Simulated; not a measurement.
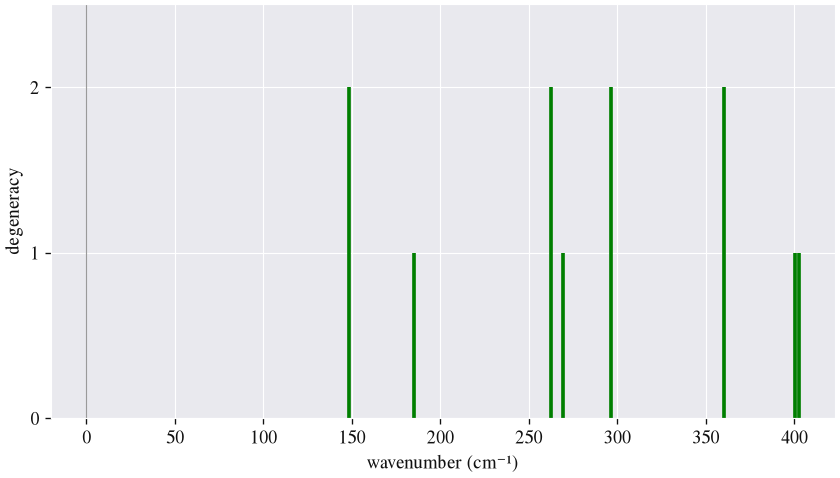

The picture above shows the zone-centre optical phonon frequencies (the three acoustic modes are left out).

Computed with an electronic-structure code: harmonic phonon frequencies at the zone centre with atoms at rest in the given cell, without the long-range term of polar modes, the three translations left out, imaginary frequencies are negative; plane waves with PAW datasets, Γ-centred k mesh. Level: LDA, no spin polarisation.

Q: For which of these solids was it computed?
A. Hf₂S, P6_3/mmc (No. 194), 18.4 Å³/atom
B. TiPd₃, Pm-3m (No. 221), 13.8 Å³/atom
C. Al₃Ru₂, I4/mmm (No. 139), 13.2 Å³/atom

A: C, Al₃Ru₂: modes from 148.3 to 403.1 cm⁻¹. The others give: TiPd₃, modes from 152.5 to 236.3 cm⁻¹; Hf₂S, modes from 73.3 to 330.4 cm⁻¹.

For Al₃Ru₂, limits of the calculation: metal sensitive to the k mesh.

For Hf₂S, limits of the calculation: metal sensitive to the k mesh.

For TiPd₃, limits of the calculation: metal sensitive to the k mesh.

Of two of the runs behind this (LDA phonon), the shorter took 6 min of wall time and the longer 6.4 min, on 1 to 2 threads of Arm Neoverse V2 or Intel Xeon Platinum 8259CL (Skylake/Cascade Lake). The hosts were shared, so the times are rough. The program was a development build.
